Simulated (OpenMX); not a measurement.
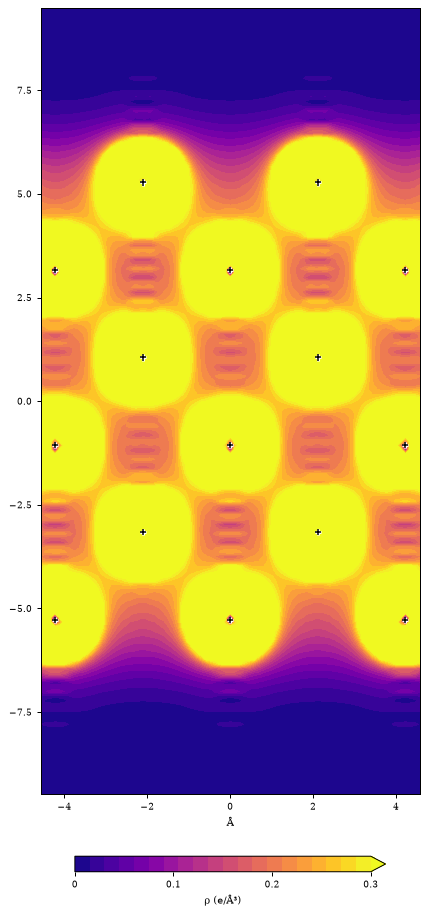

The valence electron density on a plane through atoms (crosses mark nuclei in the plane).

Level of theory: Kohn-Sham DFT of a periodic cell, PBE, OpenMX 2013 PBE set (OpenMX 3.8.5).

Candidates:
A. Ta (slab), a = 2.98 Å, b = 2.98 Å, c = 25.55 Å, α = 90.00°, β = 90.00°, γ = 90.00°. Not relaxed (largest force component 0.9 eV/Å).
B. BaTiO3, a = 3.99 Å, b = 5.67 Å, c = 5.69 Å, α = 90.00°, β = 90.00°, γ = 90.00°. Space group Amm2; not relaxed (largest force 0.5 eV/Å); computed pressure about 4 GPa in this cell.
C. ZrB, a = 4.71 Å, b = 4.71 Å, c = 4.71 Å, α = 90.00°, β = 90.00°, γ = 90.00°. Space group Fm-3m; computed pressure about 25 GPa in this cell.

Q: Which system is this?

A: Candidate A: Ta on the (11̄0) plane of the calculation cell, a cut from vacuum to vacuum, which holds Ta. Ta–Ta (2.98 Å): the density is about 0.27 e/Å³ at the midpoint.

Wall time of the runs: PBE band structure (2 runs, 2 to 5 atoms), 76 s to 4.7 min each; PBE single point (6 atoms), 8.5 min. They ran on one thread of Arm Neoverse V1 or Arm Neoverse V2. This isn't a like-for-like benchmark. The hosts were shared with other jobs.
